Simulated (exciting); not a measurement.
This input was run:

```xml
<input>
  <title>Si2Mo</title>
  <structure speciespath="./" tshift="false">
    <crystal scale="1">
      <basevect>-3.023561799401 3.023561799401 7.427568532842</basevect>
      <basevect>3.023561799401 -3.023561799401 7.427568532842</basevect>
      <basevect>3.023561799401 3.023561799401 -7.427568532842</basevect>
    </crystal>
    <species speciesfile="Mo.xml" rmt="2.3">
      <atom coord="0.000000000000 0.000000000000 0.000000000000"/>
    </species>
    <species speciesfile="Si.xml" rmt="2">
      <atom coord="0.667000000000 0.667000000000 0.000000000000"/>
      <atom coord="0.333000000000 0.333000000000 0.000000000000"/>
    </species>
  </structure>
  <groundstate do="fromscratch" ngridk="12 12 12" rgkmax="7.8" gmaxvr="14" lmaxapw="10" lmaxmat="10" lmaxvr="8" xctype="LDA_PW" stype="Fermi Dirac" swidth="0.00183747" nempty="16" ValenceRelativity="iora*" epsengy="1e-05" epspot="1e-05" maxscl="60" outputlevel="normal"/>
  <properties>
    <bandstructure>
      <plot1d>
        <path steps="80">
          <point coord="0 0 0" label="G"/>
          <point coord="-0.5 0.5 0" label="X"/>
          <point coord="-0.5 0.5 -0.0828541695" label="Y"/>
          <point coord="-0.2914270847 0.2914270847 -0.2914270847" label="S"/>
          <point coord="0 0 0" label="G"/>
          <point coord="0.5 0.5 -0.5" label="Z"/>
          <point coord="0.2914270847 0.7085729153 -0.7085729153" label="S1"/>
          <point coord="0 0.5 -0.5" label="N"/>
          <point coord="-0.25 0.75 -0.25" label="P"/>
          <point coord="0.0828541695 0.9171458305 -0.5" label="Y1"/>
          <point coord="0.5 0.5 -0.5" label="Z" breakafter="true"/>
          <point coord="-0.5 0.5 0" label="X"/>
          <point coord="-0.25 0.75 -0.25" label="P"/>
        </path>
      </plot1d>
    </bandstructure>
    <dos nwdos="300" winddos="-0.6 0.5" inttype="tetra" ngrdos="100" nsmdos="1"/>
  </properties>
</input>
```

System: MoSi₂, space group I4/mmm (No. 139), 3 atoms in the primitive cell.

Computed with exciting sodium: LDA, all-electron LAPW+lo, shipped species files, valence relativity iora*, no spin polarisation, no spin-orbit coupling, 12×12×12 k mesh, Fermi-Dirac smearing of 0.05 eV.

What will the band structure look like? The path is Γ–X–Y–Σ–Γ–Z–Σ1–N–P–Y1–Z|X–P.

A metal: 2 bands cross the Fermi level along this path. Bands cross the Fermi level on Γ–X, Σ–Γ, Γ–Z, Z–Σ1 and Y1–Z, and not on X–Y, Y–Σ, Σ1–N, N–P, P–Y1 and X–P. At Γ the nearest levels lie 2.65 eV below and 0.41 eV above the Fermi level.

Bands are joined in order of energy, so crossings between the computed points show as kinks or gaps. In reduced coordinates of the cell that was run, X is (−0.5, 0.5, 0), Y is (−0.5, 0.5, −0.083), Σ is (−0.291, 0.291, −0.291), Z is (0.5, 0.5, −0.5), Σ1 is (0.291, 0.709, −0.709), N is (0, 0.5, −0.5), P is (−0.25, 0.75, −0.25) and Y1 is (0.083, 0.917, −0.5).

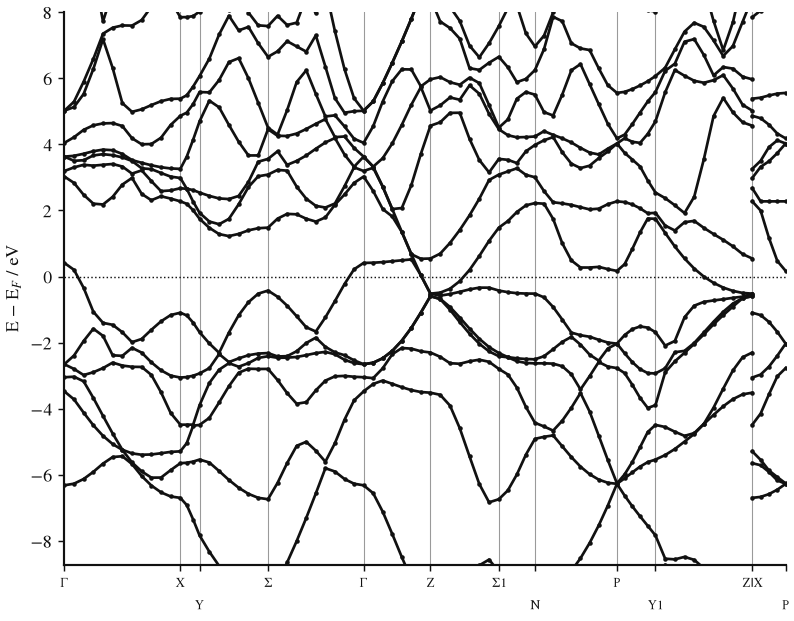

Band structure. Energies are counted from the Fermi level.

Time and hardware: the LDA band structure behind this (3 atoms in its input) took 9.6 min of wall time on one thread of Arm Neoverse N1. Launch command: `OMP_NUM_THREADS=1 exciting_smp`. The host was shared with other jobs.
